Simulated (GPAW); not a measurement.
# MgB2 (P6/mmm) in GPAW: notebook

The runs below take MgB2 through single point, with PBE.

All numbers are computed with GPAW 26.7.0; they aren't measurements. Logs are shortened: lines on timing, memory, paths and dates and some standing lists are left out, and cuts for length are marked. The log counts tension as positive stress, the text compression.

**1. The crystal as given**

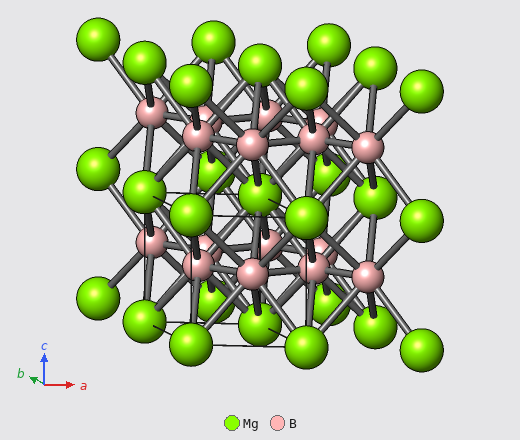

The structure, seen slightly off an axis (magnesium green, boron pink).

**2. Single point, PBE**

The input, run.py:

```python
from ase.dft.bandgap import bandgap
from ase.io import read, write
from ase.units import GPa
from gpaw import GPAW, PW

atoms = read('MgB2.xyz')

calc = GPAW(mode=PW(550),
            xc='PBE',
            kpts={'size': (8, 8, 6), 'gamma': True},
            occupations={'name': 'fermi-dirac', 'width': 0.05},
            nbands=17,
            maxiter=120,
            txt='gpaw.txt')
atoms.calc = calc
energy = atoms.get_potential_energy()
forces = atoms.get_forces()
stress = atoms.get_stress()
calc.write('gs.gpw')
write('result.traj', atoms)
print(f'Energy: {energy:.6f} eV')
print('Forces (eV/A):')
print(forces.round(4))
print('Stress (GPa):', (stress / GPa).round(3))
print('Fermi level:', round(calc.get_fermi_level(), 4), 'eV')
print(f'Gap: {bandgap(calc)[0]:.4f} eV, direct: {bandgap(calc, direct=True)[0]:.4f} eV')
```

The input, MgB2.xyz:

```xyz
3
Lattice="3.0850000000 0.0000000000 0.0000000000 -1.5425000000 2.6716883707 0.0000000000 0.0000000000 0.0000000000 3.5230000000" Properties=species:S:1:pos:R:3 pbc="T T T"
Mg     0.0000000000      0.0000000000      0.0000000000
B      1.5425000002      0.8905627901      1.7615000000
B     -0.0000000002      1.7811255806      1.7615000000
```

Potentials or basis: GPAW PAW data sets (gpaw-data 1.2.1), pw.

Launch:

```bash
$ OMP_NUM_THREADS=1 python run.py
```

gpaw.txt:

```text
__  _  _
 | _ |_)|_||  |
 |__||  | ||/\| - 26.7.0

Input parameters:
  mode=PW(ecut=550.0),
  kpts=MonkhorstPack(size=(8, 8, 6), gamma=True),
  maxiter=120,
  nbands=17,
  occupations=Occupations(name='fermi-dirac', width=0.05),
  xc=XC(name='PBE')

Diagonalizing LCAO Hamiltonian
Converting LCAO to pw mode

         B  B

       Mg

Atoms  # Å, Bohr magnetons
|   | symbol |         x |        y |        z |    initial magnetic moments |
|---|--------|-----------|----------|----------|-----------------------------|
| 0 |     Mg |  0.000000 | 0.000000 | 0.000000 | ( 0.0000,  0.0000,  0.0000) |
| 1 |      B |  1.542500 | 0.890563 | 1.761500 | ( 0.0000,  0.0000,  0.0000) |
| 2 |      B | -0.000000 | 1.781126 | 1.761500 | ( 0.0000,  0.0000,  0.0000) |

Unit cell  # Å
| periodic |         x |        y |        z |  lengths |     angles |
|----------|-----------|----------|----------|----------|------------|
|      yes |  3.085000 | 0.000000 | 0.000000 | 3.085000 |  90.000000 |
|      yes | -1.542500 | 2.671688 | 0.000000 | 3.085000 |  90.000000 |
|      yes |  0.000000 | 0.000000 | 3.523000 | 3.523000 | 120.000000 |

Number of symmetries: 24
Symmetry operations  # r_c * U_cc + t_c -> r_c
|    | kind |            matrix            |
|----|------|------------------------------|
|  0 |  σ   |  1, 1, 0,  0,-1, 0,  0, 0, 1 |
|  1 |  C2  |  1, 1, 0,  0,-1, 0,  0, 0,-1 |
|  2 |  C6  |  1, 1, 0, -1, 0, 0,  0, 0, 1 |
|  3 |  S6  |  1, 1, 0, -1, 0, 0,  0, 0,-1 |
|  4 |  E   |  1, 0, 0,  0, 1, 0,  0, 0, 1 |
|  5 |  σ   |  1, 0, 0,  0, 1, 0,  0, 0,-1 |
|  6 |  σ   |  1, 0, 0, -1,-1, 0,  0, 0, 1 |
|  7 |  C2  |  1, 0, 0, -1,-1, 0,  0, 0,-1 |
|  8 |  σ   |  0, 1, 0,  1, 0, 0,  0, 0, 1 |
|  9 |  C2  |  0, 1, 0,  1, 0, 0,  0, 0,-1 |
| 10 |  C3  |  0, 1, 0, -1,-1, 0,  0, 0, 1 |
| 11 |  S3  |  0, 1, 0, -1,-1, 0,  0, 0,-1 |
| 12 |  C6  |  0,-1, 0,  1, 1, 0,  0, 0, 1 |
| 13 |  S6  |  0,-1, 0,  1, 1, 0,  0, 0,-1 |
| 14 |  σ   |  0,-1, 0, -1, 0, 0,  0, 0, 1 |
| 15 |  C2  |  0,-1, 0, -1, 0, 0,  0, 0,-1 |
| 16 |  σ   | -1, 0, 0,  1, 1, 0,  0, 0, 1 |
| 17 |  C2  | -1, 0, 0,  1, 1, 0,  0, 0,-1 |
| 18 |  C2  | -1, 0, 0,  0,-1, 0,  0, 0, 1 |
| 19 |  i   | -1, 0, 0,  0,-1, 0,  0, 0,-1 |
| 20 |  C3  | -1,-1, 0,  1, 0, 0,  0, 0, 1 |
| 21 |  S3  | -1,-1, 0,  1, 0, 0,  0, 0,-1 |
| 22 |  σ   | -1,-1, 0,  0, 1, 0,  0, 0, 1 |
| 23 |  C2  | -1,-1, 0,  0, 1, 0,  0, 0,-1 |

BZ-sampling:
  Number of BZ points: 384
  Number of IBZ points: 40

  Monkhorst-Pack size: [8, 8, 6]
  Monkhorst-Pack shift: [0.0625, 0.0625, 0.08333333333333333]

K-points  # in reciprocal-cell coordinates
|     |                                coordinates |     weight |
|-----|--------------------------------------------|------------|
|   0 | (  0.00000000,   0.00000000,   0.00000000) | 0.00260417 |
|   1 | (  0.00000000,   0.00000000,   0.16666667) | 0.00520833 |
|   2 | (  0.00000000,   0.00000000,   0.33333333) | 0.00520833 |
|   3 | (  0.00000000,   0.00000000,   0.50000000) | 0.00260417 |
|   4 | (  0.12500000,   0.00000000,   0.00000000) | 0.01562500 |
|   5 | (  0.12500000,   0.00000000,   0.16666667) | 0.03125000 |
|   6 | (  0.12500000,   0.00000000,   0.33333333) | 0.03125000 |
|   7 | (  0.12500000,   0.00000000,   0.50000000) | 0.01562500 |
|   8 | (  0.25000000,  -0.12500000,   0.00000000) | 0.01562500 |
|   9 | (  0.25000000,  -0.12500000,   0.16666667) | 0.03125000 |
| ... |                                            |            |
|  39 | (  0.50000000,   0.50000000,   0.50000000) | 0.00781250 |

Plane wave coefficients: 864
Cutoff: 550.0 eV

Spin-components: 1 (collinear spins)
Bands:           17
Projectors:      15
Spin-degeneracy: 2
Datatype:        complex128

Parallelization:
  kpt:    1
  domain: 1
  band:   1

Density:
  Valence electrons: 16.0
  Components: 1
  Grid points: [18 18 20]
  Charge: 0.0  # |e|

Potential:
  Grid points: [18 18 20]

species:
  Mg:
    name:    Magnesium
    Z:       12.0
    valence: 10
    core:    2
    charge:  0.0  # [|e|]
    compensation charges:
      type: gauss
      rc: 0.33  # [Å]
      lmax: 2
    cutoffs:
      filter: 1.86  # [Å]
      core: 0.54  # [Å]
    projectors
    | kind |    occ | energy [eV] | rcut [Å] |
    |------|--------|-------------|----------|
    |   2s |  2.000 |     -79.840 |    1.090 |
    |   3s |  2.000 |      -4.705 |    1.090 |
    |   2p |  6.000 |     -46.613 |    1.085 |
    |   3p |  0.000 |      -1.330 |    1.085 |
    |    d |        |       0.000 |    1.037 |

    Using partial waves for Mg as LCAO basis

  B:
    name:    Boron
    Z:       5.0
    valence: 3
    core:    2
    charge:  0.0  # [|e|]
    compensation charges:
      type: gauss
      rc: 0.20  # [Å]
      lmax: 2
    cutoffs:
      filter: 1.14  # [Å]
      core: 1.38  # [Å]
    projectors
    | kind |    occ | energy [eV] | rcut [Å] |
    |------|--------|-------------|----------|
    |   2s |  2.000 |      -9.443 |    0.635 |
    |   2p |  1.000 |      -3.606 |    0.635 |
    |    s |        |      17.768 |    0.635 |
    |    p |        |      23.605 |    0.635 |
    |    d |        |       0.000 |    0.635 |

    Using partial waves for B as LCAO basis

Reference energy: -6788.624023  # eV

eigensolver:
  PPCG
  Converge bands: occupied
  niter=2

density mixing:
  MSR1-Mixer
  Pratt-step length: 0.05
  Maximum mixing coefficient: 0.75
  Old densities: 10
  SVD Regularization: 0.005
  Good broyden scale: 1.0
  Trust region scale: 1.0
  Backstep threshold: 4.0
  History deletion threshold: 6.0
  Fourier metric: weight=20.0, sigma=0.015

occupation numbers:
  Fermi-Dirac:
    width: 0.0500  # eV

poisson solver:
  ecut: 4400.0  # eV

xc functional:
  name: PBE with 2 nearest neighbor stencil

convergence criteria:
- Maximum [total energy] change in last 3 cyles: 0.0005 eV / valence electron
- Maximum integral of absolute [dens]ity change: 0.0001 electrons / valence electron
- Maximum integral of absolute [eigenst]ate change: 4e-08 eV^2 / valence electron
maximum number of iterations: 120

SCF iterations
|iter     | |      energy | eigst |  dens |
|---------|-|-------------|-------|-------|
|iter:   1| |  -16.843095 | +0.04 |       |
|iter:   2| |  -16.572572 | -2.42 | -0.95 |
|iter:   3| |  -15.394052 | -1.33 | -0.99 |
|iter:   4| |  -15.393068 | -3.34 | -1.79 |
|iter:   5| |  -15.394580c| -3.82 | -2.10 |
|iter:   6| |  -15.394519c| -5.17 | -2.87 |
|iter:   7| |  -15.394504c| -5.98 | -3.39 |
|iter:   8| |  -15.394504c| -7.89c| -4.15c|

Converged in 8 steps
Energy contributions relative to reference atoms: (reference = -6788.624023)

Energy contributions:
  Kinetic:          10.308009
  Coulomb:          -6.367933
  Zero:             -0.031172
  External:          0.000000
  Xc:              -19.298348
  Entropy:          -0.010121
  Spinorbit:         0.000000
  ----------------------------
  Free energy:     -15.399565
  Extrapolated:    -15.394504

dipole moment: (-2.214990, -3.836475, -5.058937)  # |e|*Ang

Fermi level: 7.208
Eigenvalues  # (at kpt = [0.000, 0.000, 0.000])
| band index |      eig [eV] | occ [0-2] |
|------------|---------------|-----------|
|          0 |       -68.080 |     2.000 |
|          1 |       -34.852 |     2.000 |
|          2 |       -34.852 |     2.000 |
|          3 |       -34.839 |     2.000 |
|          4 |        -5.198 |     2.000 |
|          5 |         4.276 |     2.000 |
|          6 |         7.564 |     0.002 |
|          7 |         7.564 |     0.002 |
|          8 |         8.871 |     0.000 |
|          9 |        13.505 |     0.000 |
|         10 |        13.505 |     0.000 |
|         11 |        15.285 |     0.000 |
|         12 |        17.135 |     0.000 |
|         13 |        19.899 |     0.000 |
|        ... |               |           |
|         16 |        26.285 |     0.000 |

No gap
No difference between direct/indirect transitions

Forces  # eV/Ang
|        x |       y |       z |
|----------|---------|---------|
| -0.00000 | 0.00000 | 0.00000 |  # Mg   0
|  0.00000 | 0.00000 | 0.00000 |  # B    1
| -0.00000 | 0.00000 | 0.00000 |  # B    2

Stress tensor  # eV/Ang^3
|         x |        y |        z |
|-----------|----------|----------|
|  0.005784 | 0.000000 | 0.000000 |
| -0.000000 | 0.005784 | 0.000000 |
|  0.000000 | 0.000000 | 0.009924 |

# Writing to gs.gpw (mode='')
```

It took 19 s on 1 thread of Arm Neoverse N1, shared host; peak memory 0.14 GiB.

These settings aren't checked as converged: the numbers below hold their error.

Results:

| Property | Result |
| --- | --- |
| Free energy | -15.3996 eV |
| Pressure | -1.1 GPa |
| Band gap on the k mesh | none (metal or under the smearing width) |

Caveat: the cutoff is short for stress and forces, so pressures can be off by a GPa or more.

**3. Single point, PBE**

run.py, as its differences from that of step 2:

```diff
@@ -1,3 +1,4 @@
+from ase import Atoms
 from ase.dft.bandgap import bandgap
-from ase.io import read, write
+from ase.io import write
 from ase.units import GPa
@@ -5,3 +6,10 @@
 
-atoms = read('MgB2.xyz')
+atoms = Atoms(['Mg', 'B', 'B'],
+              cell=[[3.085, 0.0, 0.0],
+                    [-1.5425, 2.6716883707, 0.0],
+                    [0.0, 0.0, 3.523]],
+              scaled_positions=[[0.0, 0.0, 0.0],
+                                [0.6666666667, 0.3333333333, 0.5],
+                                [0.3333333333, 0.6666666667, 0.5]],
+              pbc=True)
 
@@ -11,3 +19,4 @@
             occupations={'name': 'fermi-dirac', 'width': 0.05},
-            nbands=17,
+            setups={'Mg': '2'},
+            nbands=-9,
             maxiter=120,
```

Potentials or basis: GPAW PAW data sets (gpaw-data 1.2.1), other valence, pw.

Launch:

```bash
$ OMP_NUM_THREADS=1 python run.py
```

It took 11 s on 1 thread of Arm Neoverse V1, shared host; peak memory 0.14 GiB.

These settings aren't checked as converged: the numbers below hold their error.

What came out:

| Item | Value |
| --- | --- |
| Free energy | -15.2113 eV |
| Pressure | -0.4 GPa |
| Band gap on the k mesh | none (metal or under the smearing width) |

Caveat: the cutoff is short for stress and forces, so pressures can be off by a GPa or more.
